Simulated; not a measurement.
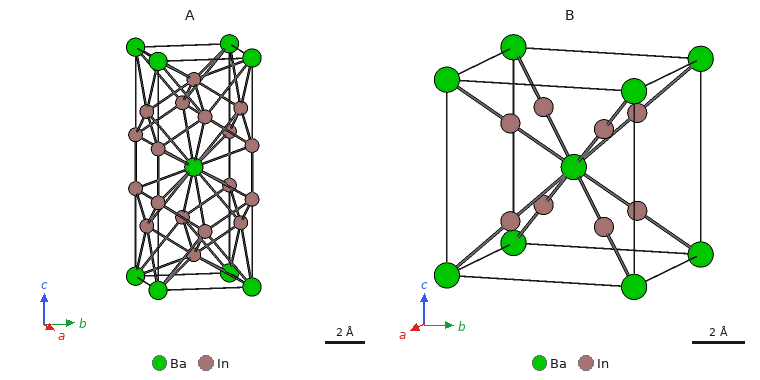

Two structures of BaIn$_{4}$, each relaxed to rest (conventional cells in solid outline, small ones repeated, not to one scale). Method: DFT PBE, scalar-relativistic, plane waves, PAW, without spin polarisation.

### Characterise the two forms.

A: 10 atoms a cell on a body-centred tetragonal lattice, I4/mmm. B: 10 atoms a cell on a body-centred cubic lattice, Im-3m.

### Which structure is more stable?

A is lower, by 835 meV/atom at this level of theory (energies at zero smearing). Volumes: A 31.3, B 44.8 Å³/atom.

One or both may be structure types tried for this composition rather than known phases.

Time and hardware: of two timed runs behind this (PBE cell relaxation), the shorter needed 89 s of wall time and the longer 3.7 min, on one thread of Intel Xeon Platinum 8259CL (Skylake/Cascade Lake). Shared hosts; development build.
